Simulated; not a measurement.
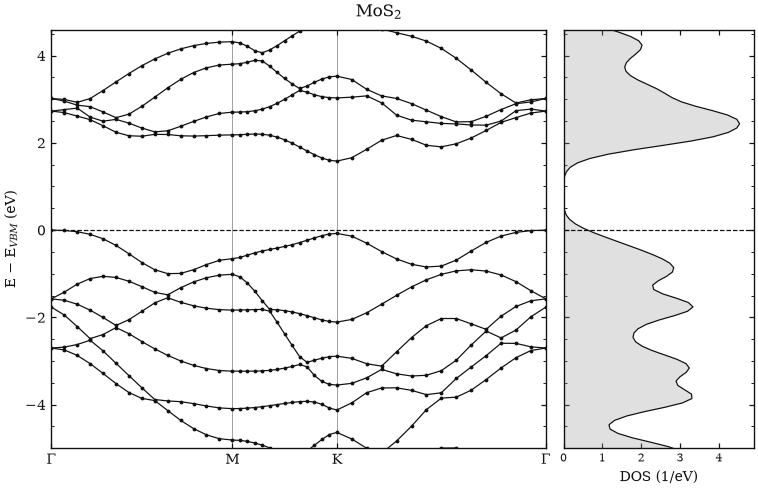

Band structure and density of states. Energies are counted from the top of the valence band. The DOS curve is built from the levels of the k mesh with Gaussians 0.55 eV wide, which also blur the band edges; ripples of that width can come from the mesh.

System: a single 1H layer of MoS₂, 3 atoms in the cell.

```xyz
3
Lattice="3.1841 0.0000 0.0000 -1.5921 2.7575 0.0000 0.0000 0.0000 17.3346" Properties=species:S:1:pos:R:3 pbc="T T T"
Mo    0.0000    0.0000    0.0000
S     0.0000    1.8384   15.7833
S     0.0000    1.8384    1.5513
```

Computed with an electronic-structure code: LDA, built-in PAW, no spin polarisation, no spin-orbit coupling, 10×10×2 k mesh, 420 eV cutoff, Fermi-Dirac smearing of 0.05 eV.

**Is there a gap? Give its size, its kind and where the band edges lie.**

A semiconductor. The gap along this path is 1.58 eV and indirect, from the valence-band top at Γ to the conduction-band bottom at K; the smallest direct gap is 1.66 eV, at K. At K the top valence band lies only 0.08 eV lower.

**What are the direct gaps at K, Γ and M?**

The direct gaps are 1.66 eV at K, 2.73 eV at Γ and 2.84 eV at M.

**How many bands meet at the valence-band top?**

The top valence level at Γ is a single band, not degenerate (spin aside).

**How much do the top valence band and the lowest conduction band disperse along the path?**

The top valence band spans 1.0 eV and the lowest conduction band 1.1 eV.

Spin-orbit coupling is left out, which matters for Mo. The PAW data sets were made with another functional. The measured monolayer has a direct gap at K; the cell width and spin-orbit coupling decide how near Γ comes to the top. LDA, GGA and most meta-GGA functionals understate gaps.

Time and hardware: a run of the LDA band structure behind this (3 atoms in its input) needed 25 s (wall time) on one thread of Intel Xeon at 2.3 GHz, with a peak memory of 0.53 GiB. Launch command: `dft run input.yaml --threads 1 --pin off --max-ram 3584MiB --backend cpu --events-out ev --progress --plain --runs-dir out`. The host was shared with other jobs. The program was a development build.
